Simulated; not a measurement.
System: FePt₃ (interface cell).

Input

```
crystal:
  lattice:
    - [3.9120742715, 0.0, 0.0]
    - [0.0, 3.9120742715, 0.0]
    - [0.0, 0.0, 15.6051911277]
  atoms:
    - { symbol: Fe, position: [0.0, 0.0, -0.0030730789], spin: 3.46 }
    - { symbol: Pt, position: [0.0, 0.5, 0.1217151387], spin: 0.39 }
    - { symbol: Pt, position: [0.5, 0.0, 0.1235413146], spin: 0.37 }
    - { symbol: Pt, position: [0.5, 0.5, -0.002819012], spin: 0.39 }
    - { symbol: Fe, position: [0.0, 0.0, 0.2496041214], spin: 3.64 }
    - { symbol: Pt, position: [0.0, 0.5, 0.3718628964], spin: 0.37 }
    - { symbol: Pt, position: [0.5, 0.0, 0.3692802978], spin: 0.31 }
    - { symbol: Pt, position: [0.5, 0.5, 0.2468753868], spin: 0.4 }
    - { symbol: Pt, position: [0.0, 0.0, 0.5057197022], spin: 0.31 }
    - { symbol: Pt, position: [0.0, 0.5, 0.6281246132], spin: 0.4 }
    - { symbol: Fe, position: [0.5, 0.0, 0.6253958786], spin: 3.64 }
    - { symbol: Pt, position: [0.5, 0.5, 0.5031371036], spin: 0.37 }
    - { symbol: Pt, position: [0.0, 0.0, 0.7514586854], spin: 0.37 }
    - { symbol: Pt, position: [0.0, 0.5, 0.877819012], spin: 0.39 }
    - { symbol: Fe, position: [0.5, 0.0, 0.8780730789], spin: 3.46 }
    - { symbol: Pt, position: [0.5, 0.5, 0.7532848613], spin: 0.39 }
basis:
  ecutwfc: 420
kpoints:
  mp_grid: { grid: [16, 16, 6] }
hamiltonian:
  xc: pbe
scf:
  occupations: { method: gaussian, width: 0.1 }
  lower_state_search: "off"
output:
  forces: true
  stress: true
  eigenvalues: true
  populations: true
  write_density: true
  write_potential: true
  elf: true
  volumetric_format: npy
magnetization:
  spin_polarized: true
```

Run with:

```sh
dft run input.yaml --threads 4 --pin off --max-ram 11264MiB --backend cpu --events-out ev --progress --plain --runs-dir out
```

Spin-polarised.

The calculation used an electronic-structure code, DFT PBE, scalar-relativistic, plane waves, PAW.

Q: What can the converged valence pseudo-density, electron localisation function and spin density tell about the bonding?

A: Fe–Pt (2.70 Å): the density is about 0.35 e/Å³ at the midpoint; the ELF is about 0.35 at the midpoint.
Pt–Pt (2.74 Å): ρ is about 0.4 e/Å³ halfway; the ELF is about 0.30 at the midpoint; no localised pair shows between them.
Fe–Pt (2.76 Å): the density is about 0.3 e/Å³ at the midpoint; the ELF is about 0.30 at the midpoint: no localised pair shows between them.
Pt–Pt (2.86 Å): ρ is about 0.32 e/Å³ halfway; the ELF is about 0.25 at the midpoint; no localised pair shows between them.
The spin density sits on Fe: +3.3 μB (×2) and +3.1 μB (×2) in one cell of 16 atoms, with smaller moments on Pt (up to +0.36 μB): parallel moments (a ferromagnetic arrangement) in this solution. The cell of the calculation (16 atoms) carries 16.7 μB of net spin moment.

Q: Does the calculation give a band gap?

A: It has no gap at the Fermi level in this calculation.

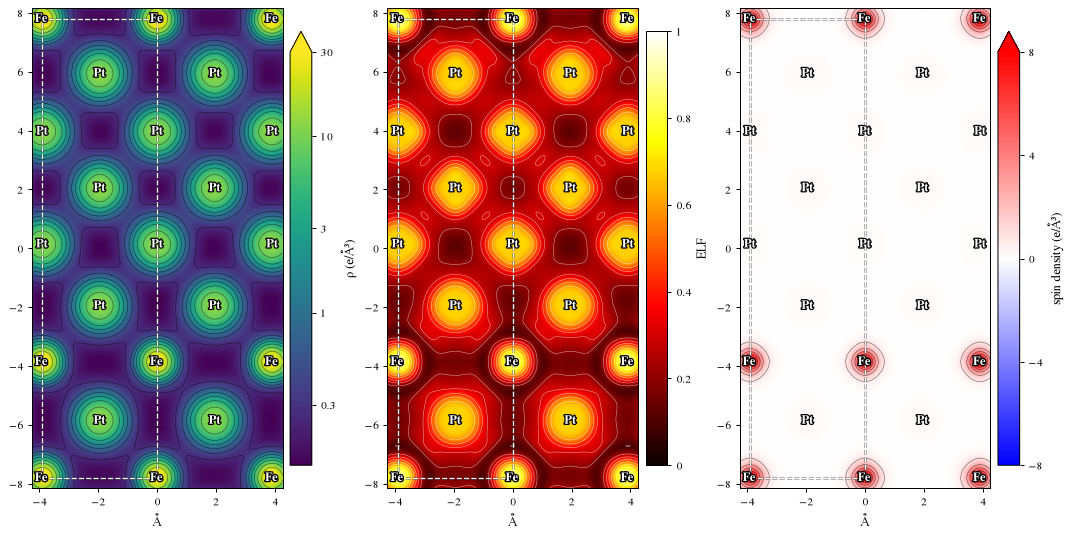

Computed valence pseudo-density, electron localisation function and spin density on the (100) plane of the calculation cell, in this order. 

Run time: the PBE single point behind this (16 atoms in its input) needed 6.6 min of wall time on 4 threads of AMD EPYC 9R45 (Zen 5), with a peak memory of 11 GiB. The host was shared, so the time is rough. The program was a development build.
